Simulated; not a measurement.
# Calculations on Br

### A change

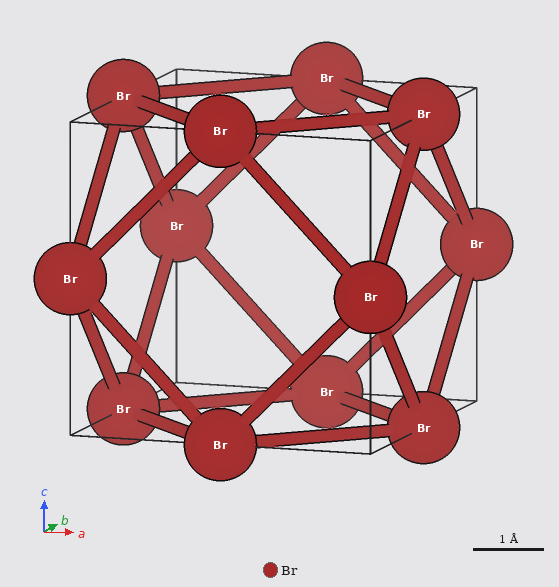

The starting point is a symmetric starting cell of Br. A ball-and-stick model of the cell of the calculation, seen slightly off an axis.

Level of theory: DFT PBE, scalar-relativistic, plane waves, PAW. (plane-wave cutoff 420 eV; k-point mesh 10 × 10 × 10; occupations gaussian; smearing width 0.1 eV; collinear spin)

The variant: All lengths are scaled by +2.9 % (volume +9.1 %), the atoms keeping their fractional coordinates. No relaxation follows. The starting cell wasn't computed here and needn't be at equilibrium, so the pressure needn't be due to the change alone.

Input file:
```yaml
crystal:
  lattice:
    - [4.733086869, 0.0, 0.0]
    - [0.0, 4.733086869, 0.0]
    - [0.0, 0.0, 4.733086869]
  atoms:
    - { symbol: Br, position: [0.5, 0.0, 0.0], spin: 1.0 }
    - { symbol: Br, position: [0.0, 0.5, 0.0], spin: 1.0 }
    - { symbol: Br, position: [0.0, 0.0, 0.5], spin: 1.0 }
basis:
  ecutwfc: 420
kpoints:
  mp_grid: { grid: [10, 10, 10] }
hamiltonian:
  xc: pbe
scf:
  occupations: { method: gaussian, width: 0.1 }
output:
  forces: true
  stress: true
  eigenvalues: true
  populations: true
magnetization:
  spin_polarized: true
```

Command:
```bash
dft run input.yaml --threads 1 --pin off --max-ram 2560MiB --backend cpu --events-out ev --progress --plain --runs-dir out
```

**What does the calculation give for the changed structure?**

The pressure is −1.4 GPa (not all of it need come from the change, since the unchanged cell can be under pressure at this level too). All forces vanish by symmetry. Some distances before and after: Br–Br 3.251 → 3.347 Å. The space group stays Pm-3m (No. 221).

Drawn alike, the variant:

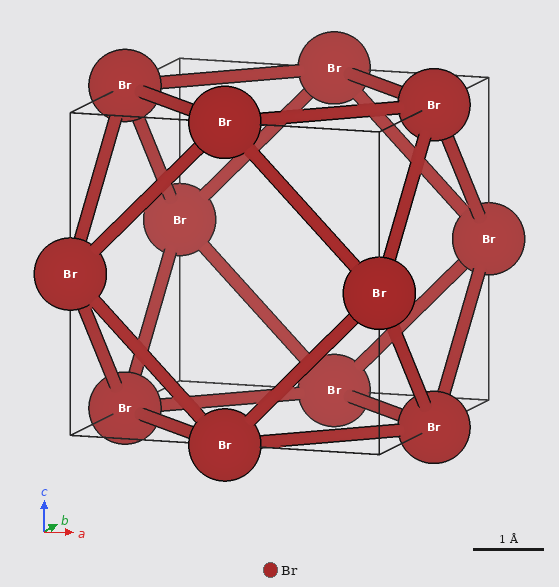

### A change

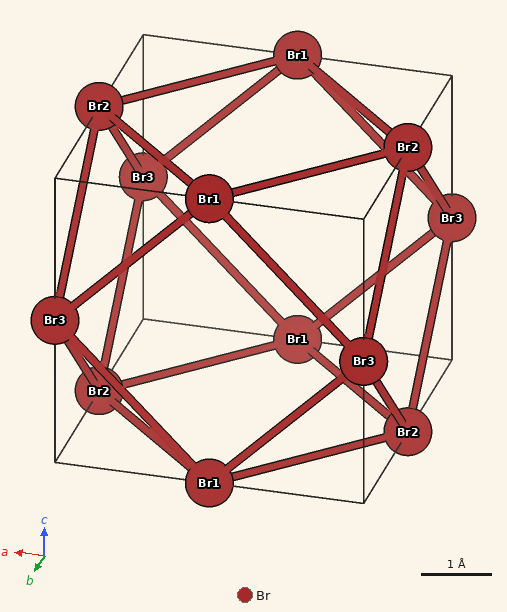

This is a symmetric starting cell of Br. Style: ball-and-stick. Shown: the cell of the calculation, from a free direction.

All numbers below come from an electronic-structure code, DFT PBE, scalar-relativistic, plane waves, PAW. Set-up: plane-wave cutoff 420 eV; k-point mesh 10 × 10 × 10; occupations gaussian; smearing width 0.1 eV; collinear spin.

The variant: All lengths are scaled by −1.5 % (volume −4.6 %), the atoms keeping their fractional coordinates. No relaxation follows. The starting cell wasn't computed here and needn't be at equilibrium, so the pressure needn't be due to the change alone.

### What does the calculation give for the changed structure?

The pressure is 0.4 GPa (not all of it need come from the change, since the unchanged cell can be under pressure at this level too). All forces vanish by symmetry. Near-neighbour distances before and after: Br–Br 3.251 → 3.201 Å. The space group stays Pm-3m (No. 221).

Drawn alike, the variant:

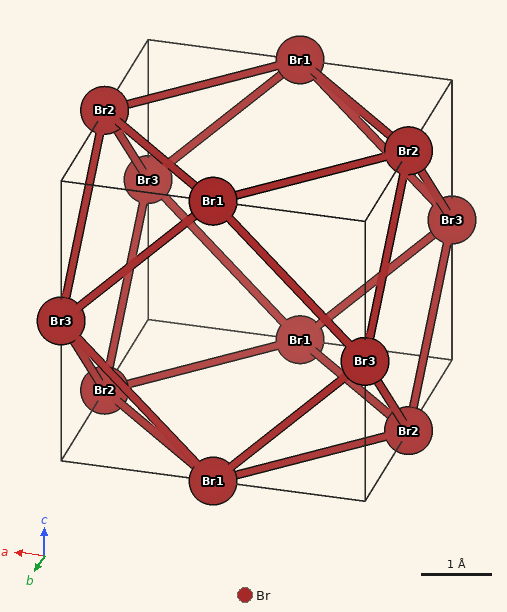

### Distortion

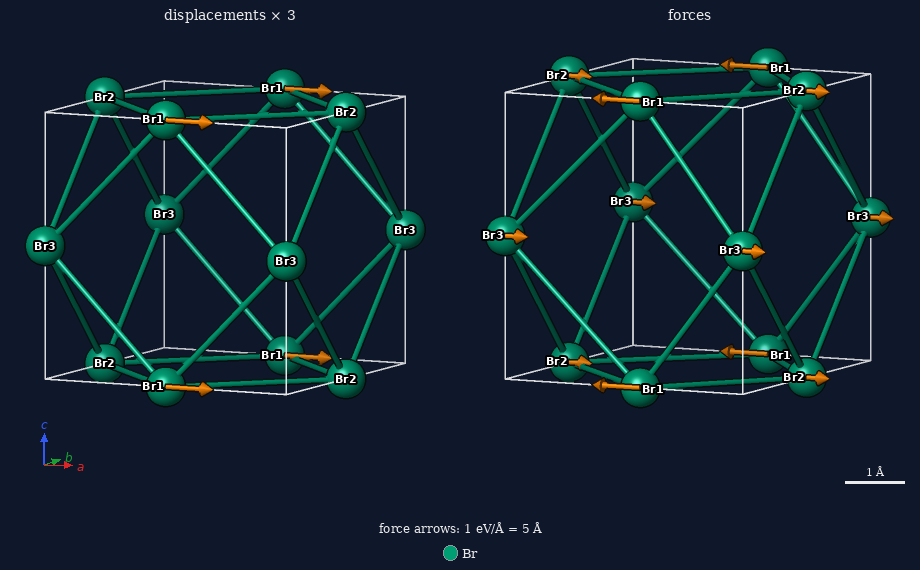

Left: a symmetric starting cell of Br, with orange arrows for the displacements applied to it (without the part that the change of the cell carries along). Right: the displaced structure with the computed forces. Besides, the cell is strained by −1.6 % along a and +7.5 % across it (volume +13.7 %). The picture is a ball-and-stick view of the cell of the calculation, seen from a free direction.

Method: DFT PBE, scalar-relativistic, plane waves, PAW. Settings: plane-wave cutoff 420 eV; k-point mesh 8 × 8 × 8; occupations gaussian; smearing width 0.1 eV; collinear spin.

Where do the forces point?

A single atom, Br1, is moved by 0.31 Å along +a. No relaxation follows. The starting cell wasn't computed here and needn't be at equilibrium, so the pressure needn't be due to the change alone. Among the bonded contacts that change: Br–Br 3.251 → 3.147 to 3.569 Å. The space group (tolerance 0.01 Å) goes from Pm-3m (No. 221) to P4mm (No. 99). The pressure is −1.1 GPa (not all of it need come from the change, since the unchanged cell can be under pressure at this level too). The principal stresses (compression positive) are −1.3 GPa along a and −1.0 GPa across it. The largest force is 0.19 eV/Å, on Br1, along −a. The forces mostly point back along the displacements (cosine −0.82).

Timing: 3 timed runs behind this (PBE single point; inputs of 3 atoms) needed 29 to 74 s of wall time each, on one thread (processor not recorded). The program was a development build.
